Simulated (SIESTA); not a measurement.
# Ge2Sb2Te5 (P-3m1) in SIESTA: notebook, part 2 of 2

SIESTA 5.4.2. Earlier steps stand in the parts before.

### Step 3. Single point, LDA, 28.52 Å³/atom

The input, Ge2Sb2Te5.fdf:

```
SystemName                      Ge2Sb2Te5
SystemLabel                     Ge2Sb2Te5
NumberOfSpecies                 3
NumberOfAtoms                   9
%block ChemicalSpeciesLabel
  1  52 Te
  2  51 Sb
  3  32 Ge
%endblock ChemicalSpeciesLabel

LatticeConstant                 1.0 Ang
%block LatticeVectors
     4.2064058605     0.0000000000     0.0000000000
    -2.1032029302     3.6428543338     0.0000000000
     0.0000000000     0.0000000000    16.7522409819
%endblock LatticeVectors
AtomicCoordinatesFormat         Fractional
%block AtomicCoordinatesAndAtomicSpecies
     0.6666666667     0.3333333333     0.4198920000  1  Te
     0.3333333333     0.6666666667     0.5801080000  1  Te
     0.3333333333     0.6666666667     0.2015420000  1  Te
     0.6666666667     0.3333333333     0.7984580000  1  Te
     0.0000000000     0.0000000000     0.0000000000  1  Te
     0.0000000000     0.0000000000     0.3200680000  2  Sb
     0.0000000000     0.0000000000     0.6799320000  2  Sb
     0.6666666667     0.3333333333     0.1028950000  3  Ge
     0.3333333333     0.6666666667     0.8971050000  3  Ge
%endblock AtomicCoordinatesAndAtomicSpecies

%block kgrid.MonkhorstPack
    5   0   0  0.0
    0   5   0  0.0
    0   0   2  0.0
%endblock kgrid.MonkhorstPack
XC.Functional                   LDA
XC.Authors                      PW92
PAO.BasisSize                   DZP
PAO.EnergyShift                 0.003 Ry
Mesh.Cutoff                     800 Ry
OccupationFunction              FD
ElectronicTemperature           0.05 eV
MaxSCFIterations                120
SCF.MustConverge                false
SCF.Mixer.Method                Pulay
SCF.Mixer.Weight                0.25
SCF.Mixer.History               8
SCF.DM.Tolerance                5.0e-05
SCF.H.Tolerance                 1.0e-03 eV
WriteForces                     true
Charge.Mulliken                 end
%block PAO.Basis
  Te 4
  n=5 0 2
    5.613 0.000
  n=5 1 2
    7.253 0.000
  n=4 2 2
    3.260 0.000
  n=5 2 1
    7.253
  Sb 4
  n=5 0 2
    5.972 0.000
  n=5 1 2
    7.827 0.000
  n=4 2 2
    3.490 0.000
  n=5 2 1
    7.827
  Ge 4
  n=4 0 2
    5.960 0.000
  n=4 1 2
    8.098 0.000
  n=3 2 2
    3.189 0.000
  n=4 2 1
    8.098
%endblock PAO.Basis
```

Potentials or basis: PseudoDojo 0.4 standard (LDA files), DZP (energy shift 0.003 Ry; two zetas on semicore shells).

Run with:

```bash
$ siesta Ge2Sb2Te5.fdf > Ge2Sb2Te5.out 2>&1
```

It took 2.5 min on 1 thread of Arm Neoverse V2, shared host; peak memory 0.85 GiB.

It converged, with:

| Quantity | Value |
| --- | --- |
| Free energy | -24027.8914 eV |
| Pressure | 1.1 GPa |
| Largest force | 0.426 eV/Å |
| Band gap on the k mesh | 0.09 eV, direct |

Caveat: spin-orbit coupling is left out, which moves the levels of the heavy elements; an odd mesh through Γ misses points on the zone boundary, where band edges often lie; the basis of atomic orbitals isn't converged, which shifts pressures, moduli and gaps.

### Step 4. Single point, LDA, 29.13 Å³/atom

Edit Ge2Sb2Te5.fdf of step 3 so:

```diff
@@ -12,5 +12,5 @@
 %block LatticeVectors
-     4.2064058605     0.0000000000     0.0000000000
-    -2.1032029302     3.6428543338     0.0000000000
-     0.0000000000     0.0000000000    16.7522409819
+     4.2360294130     0.0000000000     0.0000000000
+    -2.1180147065     3.6685090828     0.0000000000
+     0.0000000000     0.0000000000    16.8702183970
 %endblock LatticeVectors
```

Run with:

```bash
$ siesta < Ge2Sb2Te5.fdf > Ge2Sb2Te5.out 2>&1
```

Run time: 2.4 min. Hardware: 1 thread of Arm Neoverse V2, shared host; peak memory 0.84 GiB.

It converged, with:

```
Free energy            : -24027.9077 eV
Pressure               : -0.1 GPa
Largest force          : 0.304 eV/Å
Band gap on the k mesh : 0.15 eV, direct
```

Caveat: spin-orbit coupling is left out, which moves the levels of the heavy elements; an odd mesh through Γ misses points on the zone boundary, where band edges often lie; the basis of atomic orbitals isn't converged, which shifts pressures, moduli and gaps.

### Step 5. Single point, LDA, 29.74 Å³/atom

Edit Ge2Sb2Te5.fdf of step 4 so:

```diff
@@ -12,5 +12,5 @@
 %block LatticeVectors
-     4.2360294130     0.0000000000     0.0000000000
-    -2.1180147065     3.6685090828     0.0000000000
-     0.0000000000     0.0000000000    16.8702183970
+     4.2652443321     0.0000000000     0.0000000000
+    -2.1326221661     3.6938099450     0.0000000000
+     0.0000000000     0.0000000000    16.9865684075
 %endblock LatticeVectors
```

Run with:

```bash
$ siesta < Ge2Sb2Te5.fdf > Ge2Sb2Te5.out 2>&1
```

Run time: 2.4 min. Hardware: 1 thread of Arm Neoverse V2, shared host; peak memory 0.85 GiB.

The run converged. Its results:

```yaml
Free_energy: -24027.8835 eV
Pressure: -1.3 GPa
Largest_force: 0.241 eV/Å
Band_gap_on_the_k_mesh: 0.21 eV, direct
```

Caveat: spin-orbit coupling is left out, which moves the levels of the heavy elements; an odd mesh through Γ misses points on the zone boundary, where band edges often lie; the basis of atomic orbitals isn't converged, which shifts pressures, moduli and gaps.

### Step 6. Single point, LDA, 30.34 Å³/atom

Edit Ge2Sb2Te5.fdf of step 5 so:

```diff
@@ -12,5 +12,5 @@
 %block LatticeVectors
-     4.2652443321     0.0000000000     0.0000000000
-    -2.1326221661     3.6938099450     0.0000000000
-     0.0000000000     0.0000000000    16.9865684075
+     4.2940644248     0.0000000000     0.0000000000
+    -2.1470322124     3.7187688774     0.0000000000
+     0.0000000000     0.0000000000    17.1013460000
 %endblock LatticeVectors
```

Potentials or basis: PseudoDojo 0.4 standard (LDA files), DZP (energy shift 0.003 Ry; two zetas on semicore shells).

Run with:

```bash
$ siesta Ge2Sb2Te5.fdf > Ge2Sb2Te5.out 2>&1
```

It took 2.3 min on 1 thread of Arm Neoverse V2, shared host; peak memory 0.84 GiB.

Results (log left out):

```yaml
Free_energy: -24027.8229 eV
Pressure: -2.3 GPa
Largest_force: 0.182 eV/Å
Band_gap_on_the_k_mesh: 0.26 eV, direct
```

Caveat: spin-orbit coupling is left out, which moves the levels of the heavy elements; an odd mesh through Γ misses points on the zone boundary, where band edges often lie; the basis of atomic orbitals isn't converged, which shifts pressures, moduli and gaps.

### Step 7. Single point, LDA, 30.95 Å³/atom

Edit Ge2Sb2Te5.fdf of step 6 so:

```diff
@@ -12,5 +12,5 @@
 %block LatticeVectors
-     4.2940644248     0.0000000000     0.0000000000
-    -2.1470322124     3.7187688774     0.0000000000
-     0.0000000000     0.0000000000    17.1013460000
+     4.3225027663     0.0000000000     0.0000000000
+    -2.1612513832     3.7433972036     0.0000000000
+     0.0000000000     0.0000000000    17.2146032476
 %endblock LatticeVectors
```

Run with:

```bash
$ siesta < Ge2Sb2Te5.fdf > Ge2Sb2Te5.out 2>&1
```

Run time: 2.2 min. Hardware: 1 thread of Arm Neoverse V2, shared host; peak memory 0.83 GiB.

It converged, with:

| Quantity | Value |
| --- | --- |
| Free energy | -24027.7297 eV |
| Pressure | -3.2 GPa |
| Largest force | 0.127 eV/Å |
| Band gap on the k mesh | 0.31 eV, direct |

Caveat: spin-orbit coupling is left out, which moves the levels of the heavy elements; an odd mesh through Γ misses points on the zone boundary, where band edges often lie; the basis of atomic orbitals isn't converged, which shifts pressures, moduli and gaps.

### Step 8. Single point, LDA, 31.56 Å³/atom

Edit Ge2Sb2Te5.fdf of step 7 so:

```diff
@@ -12,5 +12,5 @@
 %block LatticeVectors
-     4.3225027663     0.0000000000     0.0000000000
-    -2.1612513832     3.7433972036     0.0000000000
-     0.0000000000     0.0000000000    17.2146032476
+     4.3505717526     0.0000000000     0.0000000000
+    -2.1752858763     3.7677056588     0.0000000000
+     0.0000000000     0.0000000000    17.3263895179
 %endblock LatticeVectors
```

Run with:

```bash
$ siesta Ge2Sb2Te5.fdf > Ge2Sb2Te5.out 2>&1
```

Run time: 2.6 min. Hardware: 1 thread of Arm Neoverse V2, shared host; peak memory 0.98 GiB.

Results (log left out):

```
Free energy            : -24027.6073 eV
Pressure               : -4.0 GPa
Largest force          : 0.224 eV/Å
Band gap on the k mesh : 0.33 eV, direct
```

Caveat: spin-orbit coupling is left out, which moves the levels of the heavy elements; an odd mesh through Γ misses points on the zone boundary, where band edges often lie; the basis of atomic orbitals isn't converged, which shifts pressures, moduli and gaps.

### Step 9. Single point, LDA, 32.16 Å³/atom

Edit Ge2Sb2Te5.fdf of step 8 so:

```diff
@@ -12,5 +12,5 @@
 %block LatticeVectors
-     4.3505717526     0.0000000000     0.0000000000
-    -2.1752858763     3.7677056588     0.0000000000
-     0.0000000000     0.0000000000    17.3263895179
+     4.3782831478     0.0000000000     0.0000000000
+    -2.1891415739     3.7917044310     0.0000000000
+     0.0000000000     0.0000000000    17.4367516623
 %endblock LatticeVectors
```

Potentials or basis: PseudoDojo 0.4 standard (LDA files), DZP (energy shift 0.003 Ry; two zetas on semicore shells).

Run with:

```bash
$ siesta < Ge2Sb2Te5.fdf > Ge2Sb2Te5.out 2>&1
```

It took 2.5 min on 1 thread of Arm Neoverse V2, shared host; peak memory 0.97 GiB.

It converged, with:

```
Free energy            : -24027.4588 eV
Pressure               : -4.7 GPa
Largest force          : 0.326 eV/Å
Band gap on the k mesh : 0.35 eV, direct
```

Caveat: spin-orbit coupling is left out, which moves the levels of the heavy elements; an odd mesh through Γ misses points on the zone boundary, where band edges often lie; the basis of atomic orbitals isn't converged, which shifts pressures, moduli and gaps.

### Step 10. Equation of state, LDA

No new run: the results of the series are fitted here.

Results:

```
Equilibrium volume                        : 29.06 Å³/atom
Bulk modulus at fixed shape and positions : 58 GPa
Pressure derivative of the bulk modulus   : 4.3
```

Energy against volume, from the lowest point:
| volume (Å³/atom) | energy (meV/atom) |
| --- | --- |
| 28.522 | 1.81 |
| 29.129 | 0.00 |
| 29.736 | 2.69 |
| 30.343 | 9.43 |
| 30.950 | 19.78 |
| 31.557 | 33.38 |
| 32.163 | 49.88 |

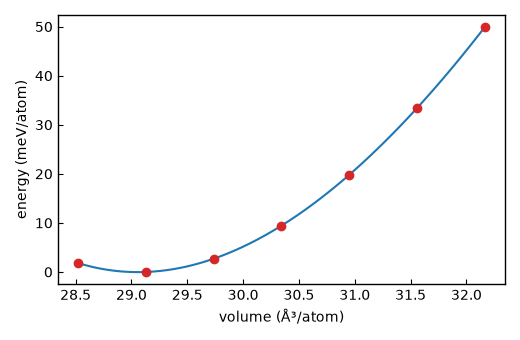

E(V) and its fit.

Caveat: the cell was scaled at fixed shape and fractional positions, which overstates the stiffness of a crystal with free parameters, most of all of layers and chains; the basis of atomic orbitals isn't converged, which shifts pressures, moduli and gaps. Spin-orbit coupling is left out, which matters for the levels of Sb, Te.
